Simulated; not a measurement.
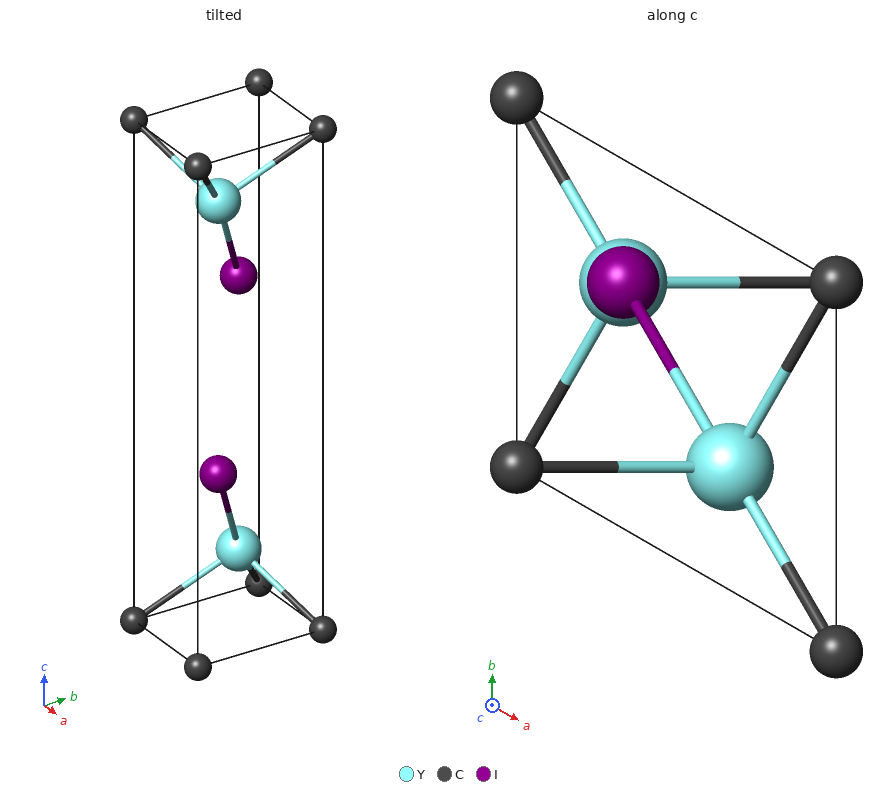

Ball-and-stick drawing of the structure, looking slightly off an axis and along the c axis. One conventional unit cell is outlined, and atoms on its boundary appear in each equivalent place.

Y$_{2}$C I$_{2}$, space group P-3m1 (No. 164), a = 3.886 Å, b = 3.886 Å, c = 10.470 Å, α = 90.00°, β = 90.00°, γ = 120.00°. Provenance: a structure listed in the Materials Project. The cell was then strained or its atoms displaced on purpose. It was run through an electronic-structure code as a DFT input.

This one geometry was computed with an electronic-structure code (DFT, plane waves, PAW) at three levels of theory: r2SCAN, PBE and HSE06.

How does the band gap change with the level of theory?

Answer. PBE: a gap of 0.52 eV, indirect; r2SCAN: a gap of 0.85 eV, indirect; HSE06: a gap of 1.22 eV, indirect.

Collect the results in a table.

Answer.
| level | cutoff (eV) | k-mesh of the run's cell | gap (eV) | pressure (GPa) |
| --- | --- | --- | --- | --- |
| r2SCAN | 500 | 12×12×4 | 0.85 | 0.1 |
| PBE | 420 | 12×12×4 | 0.52 | 0.2 |
| HSE06 | 420 | 6×6×2 | 1.22 | -0.5 |

Gaps are taken on the k-mesh, the band path or extra points of each run.

Wall times with 5 atoms in the input: PBE single point, 5.7 s; r2SCAN single point, 14 s; HSE06 single point, 1.8 min. They ran on 4 threads of Arm Neoverse V1. Each time covers all that its run computed. The hosts were shared, so the times are rough. The program was a development build.
